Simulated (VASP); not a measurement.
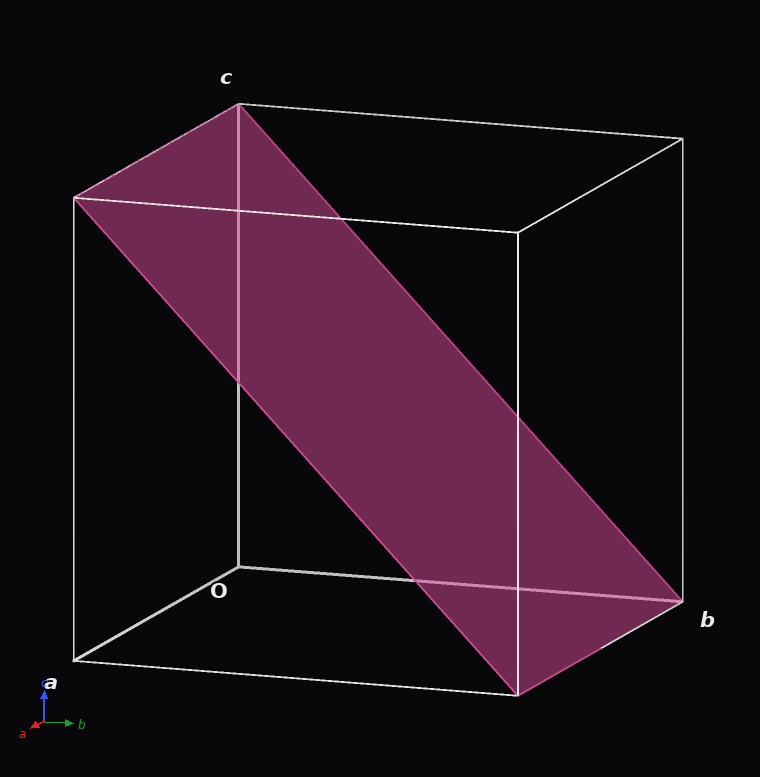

Crystal: ThS, an entry of the Crystallography Open Database, as set up for an electronic-structure calculation. Every member of one family of equally spaced planes, hx + ky + lz = a whole number, that cuts the unit cell is shaded (one member passes through the origin O, touching the cell only at an edge or corner). The drawing is computed from the coordinates (standard cell, symmetry found to 0.002 Å).

a = 5.682 Å, b = 5.682 Å, c = 5.682 Å, α = 90.00°, β = 90.00°, γ = 90.00°.

> Index the planes.

(0 1 1); the opposite sign names the same planes. The member next to the origin meets the axes a never, b at 1, c at 1.

> What is the spacing?

d = 4.018 Å.

> The space group is No. 225, Fm-3m. How many reflections hkl are equivalent to this one (itself included), and does it occur?

12 reflections are equivalent in the Laue class m-3m. The reflection is systematically absent, by the centring.

Cost: the PBE single point behind this (2 atoms in its input) took 19 s of wall time on one MPI rank of AMD EPYC 9R45 (Zen 5). The command was `mpirun -np 1 vasp_std > vasp.out`. The host was shared, so the time is rough.
